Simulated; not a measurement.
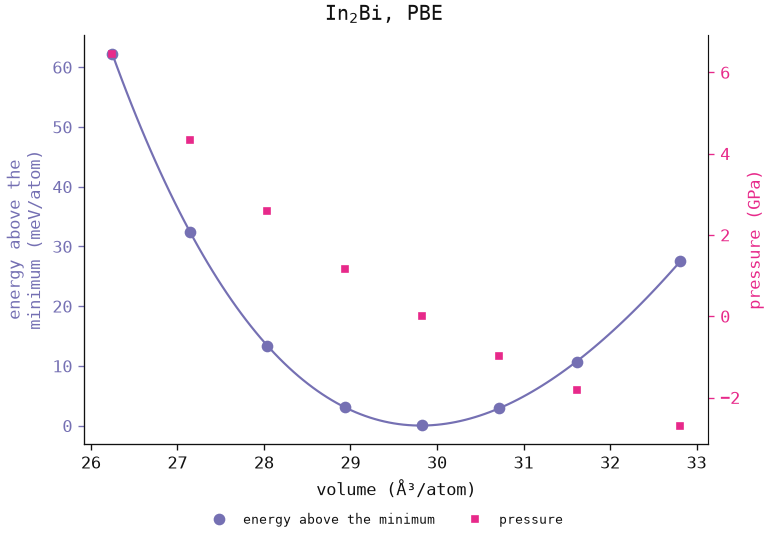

Caption: Energy above the minimum and pressure against volume for In₂Bi, space group P6_3/mmc (No. 194).

A third-order Birch–Murnaghan fit gives V0 = 29.81 Å³/atom, B0 = 35.7 GPa and B′ = 5.3. The energy above the minimum is 62.2 meV/atom at volume 26.248 Å³/atom and 27.5 meV/atom at 32.810 Å³/atom; the lowest computed point is at volume 29.828 Å³/atom (0.1 meV/atom). The pressure falls from 6.45 GPa at volume 26.248 Å³/atom to −2.69 GPa at 32.810 Å³/atom, and changes sign near 29.8 Å³/atom. The solid is metallic at every point.

How it was computed, with an electronic-structure code: third-order Birch-Murnaghan fit to density functional energies at scaled volumes of the given relaxed cell, shape and atoms relaxed at each volume (as far as symmetry leaves them free); energies count from the fitted minimum; plane waves with PAW datasets, Γ-centred k mesh. Level: PBE, no spin polarisation.

- wave cutoff: 420 eV
- k mesh: 9×9×6
- occupations: Gaussian
- smearing width: 0.1 eV

Cell as given: a = 5.536 Å, b = 5.536 Å, c = 6.743 Å, α = 90.00°, β = 90.00°, γ = 120.00°; 6 atoms.

Wall-clock times with 6 atoms in the input, where recorded: PBE fixed-volume relaxation (7 runs), 46 to 94 s each; PBE cell relaxation, 2.4 min. They ran on one thread of Arm Neoverse V2. This isn't a like-for-like benchmark. The hosts were shared, and the program was a development build.
